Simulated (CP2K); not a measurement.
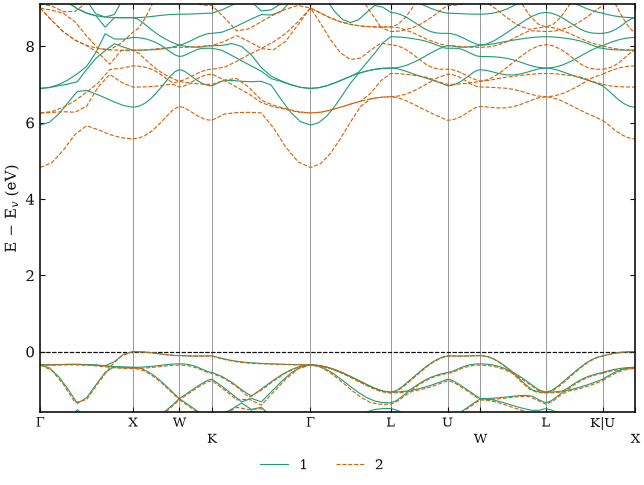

Band structures of fluorite-type SrCl2, space group Fm-3m (No. 225), 3 atoms in the primitive cell (cubic a = 6.977 Å), by two methods on the same cell. Each is counted from its own valence-band top.

Question: Which curve is which? The methods: LDA, r2SCAN.

Answer: 1 is r2SCAN; 2 is LDA. r2SCAN gives a gap of 5.94 eV along the path and LDA gives a gap of 4.82 eV along the path.

Settings. r2SCAN: POTENTIAL_UZH Sr GTH-SCAN-q10, Cl GTH-SCAN-q7; TZVP-MOLOPT-SCAN-GTH basis, no spin polarisation, no spin-orbit coupling, 7×7×7 k mesh, Fermi-Dirac smearing of 0.026 eV (CP2K 2026.2). LDA: GTH_POTENTIALS Sr GTH-PADE-q10, Cl GTH-PADE-q7; TZVP-MOLOPT-PBE-GTH basis, no spin polarisation, no spin-orbit coupling, 7×7×7 k mesh, Fermi-Dirac smearing of 0.05 eV (CP2K 2026.2).

Bands are joined in order of energy. The basis of atomic orbitals isn't converged, which shifts gaps and empty levels. LDA, GGA and most meta-GGA functionals understate gaps.

Wall-clock times with 3 atoms in the input: LDA band structure, 15 s; r2SCAN band structure, 58 s. They ran on one thread of Arm Neoverse V1. Launch command: `OMP_NUM_THREADS=1 cp2k.psmp -i srcl2_bands.inp -o srcl2_bands.out`. Each time covers all that its run computed. The hosts were shared with other jobs.
